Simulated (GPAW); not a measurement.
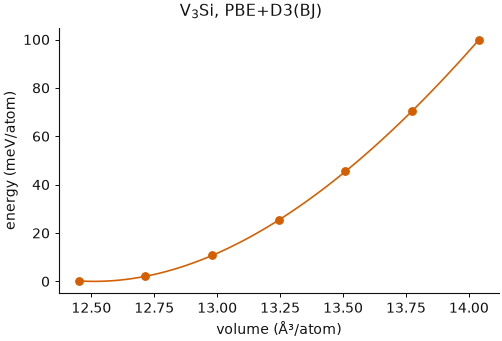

The figure shows the energy against volume for V₃Si, space group Pm-3n (No. 223).

The given structure:
```xyz
8
Lattice="4.7320 0.0000 0.0000 0.0000 4.7320 0.0000 0.0000 0.0000 4.7320" Properties=species:S:1:pos:R:3 pbc="T T T"
V     0.0000    2.3660    1.1830
V     0.0000    2.3660    3.5490
V     1.1830    0.0000    2.3660
V     3.5490    0.0000    2.3660
V     2.3660    1.1830    0.0000
V     2.3660    3.5490    0.0000
Si    2.3660    2.3660    2.3660
Si    0.0000    0.0000    0.0000
```

Computed with GPAW 26.7.0: PAW DFT in plane waves, on a grid or in atomic orbitals, collinear spins; energies at scaled volumes of the given cell, shape and fractions fixed, counted from the fit's minimum, third-order Birch-Murnaghan fit. Level: PBE with D3(BJ), collinear spin.

- k mesh: 4×4×4
- occupations: Fermi–Dirac
- smearing width: 0.05 eV
- potentials: GPAW PAW data sets (gpaw data 1.2.1)
- wave cutoff: 600 eV
- program settings: basis pw

From this curve and the settings, what does the calculation give for the pressure at the same points?

The pressure falls from 1.01 GPa at volume 12.45 Å³/atom to −19.02 GPa at 14.04 Å³/atom, and changes sign near 12.51 Å³/atom.

| volume (Å³/atom) | pressure (GPa) |
| --- | --- |
| 12.45 | 1.01 |
| 12.71 | −3.27 |
| 12.98 | −7.12 |
| 13.24 | −10.58 |
| 13.51 | −13.70 |
| 13.77 | −16.50 |
| 14.04 | −19.02 |

Note: coarse k mesh.

Timing: the PBE+D3(BJ) equation of state behind this (8 atoms in its input) took 11 min (wall time) on one thread of Intel Xeon 6985P-C (Granite Rapids). The host was shared with other jobs, which can slow a run.
